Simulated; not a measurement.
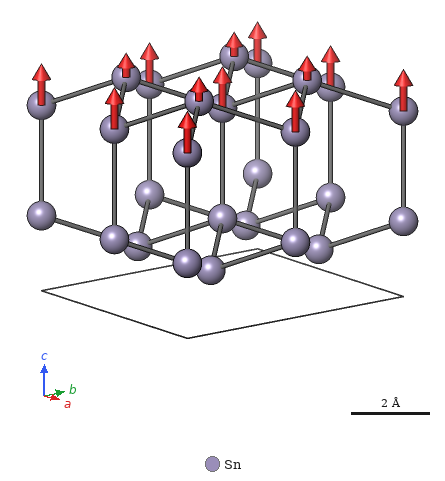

A constrained relaxation of a slab of composition Sn (cut from the Fd-3m phase). The starting structure is drawn; red arrows show the displacements, 10 times their true length.

The picture is a ball-and-stick view of the cell of the calculation, outlined in the plane, without the vacuum, seen slightly off an axis.

Case: clean slab, lower planes held. The slab is the (1 1 1) face of Sn. 8 atoms are held fixed.

These are results of an electronic-structure code, DFT PBE, scalar-relativistic, plane waves, PAW, not measurements.

Input
```yaml
crystal:
  lattice:
    - [9.4134234586, 0.0, 0.0]
    - [-4.7067117293, 8.1522638517, 0.0]
    - [0.0, 0.0, 20.803767543]
  atoms:
    - { symbol: Sn, position: [0.6666666667, 0.3333333333, 0.3845457311] }
    - { symbol: Sn, position: [0.6666666667, 0.8333333333, 0.3845457311] }
    - { symbol: Sn, position: [0.1666666667, 0.3333333333, 0.3845457311] }
    - { symbol: Sn, position: [0.1666666667, 0.8333333333, 0.3845457311] }
    - { symbol: Sn, position: [0.5, 0.5, 0.4307274387] }
    - { symbol: Sn, position: [0.5, 0.0, 0.4307274387] }
    - { symbol: Sn, position: [0.0, 0.5, 0.4307274387] }
    - { symbol: Sn, position: [0.0, 0.0, 0.4307274387] }
    - { symbol: Sn, position: [0.0, 0.5, 0.5692725613] }
    - { symbol: Sn, position: [0.0, 0.0, 0.5692725613] }
    - { symbol: Sn, position: [0.5, 0.5, 0.5692725613] }
    - { symbol: Sn, position: [0.5, 0.0, 0.5692725613] }
    - { symbol: Sn, position: [0.8333333333, 0.6666666667, 0.6154542689] }
    - { symbol: Sn, position: [0.8333333333, 0.1666666667, 0.6154542689] }
    - { symbol: Sn, position: [0.3333333333, 0.6666666667, 0.6154542689] }
    - { symbol: Sn, position: [0.3333333333, 0.1666666667, 0.6154542689] }
basis:
  ecutwfc: 420
kpoints:
  mp_grid: { grid: [3, 3, 1] }
hamiltonian:
  xc: pbe
scf:
  occupations: { method: gaussian, width: 0.1 }
output:
  forces: true
  eigenvalues: true
  write_density: true
  write_potential: true
  elf: true
  volumetric_format: npy
relax:
  adjacent_minimum: "off"
  f_tol: 0.03
  max_steps: 70
  constraints: [{ sites: [0, 1, 2, 3, 4, 5, 6, 7] }]
efield:
  axis: 3
  dipole_correction: true
  ramp_width: 0.04
```

Run as
```bash
dft run input.yaml --threads 4 --pin off --max-ram 10240MiB --backend cpu --events-out ev --progress --plain --runs-dir out
```

What did the optimiser do to the structure, and how much energy did it gain?

Answer. After 2 geometry steps the energy has fallen by 68.2 meV per cell of the calculation. Largest force component left free by the constraints: 0.38 eV/Å at the start, 0.016 eV/Å at the end. The largest moves, 0.11 Å, are those of Sn9, Sn10, Sn11 and Sn12. Sn9 goes along the normal (+c). The cell stays as it was. Some distances before and after: Sn5–Sn11 2.882 → 2.993 Å, Sn10–Sn13 2.882 → 2.867 Å.

Time and hardware: a run of the PBE relaxation behind this (16 atoms in its input) needed 68 s of wall time on 4 threads of Arm Neoverse V1, with a peak memory of 2.8 GiB. The host was shared, so the time is rough. The program was a development build.
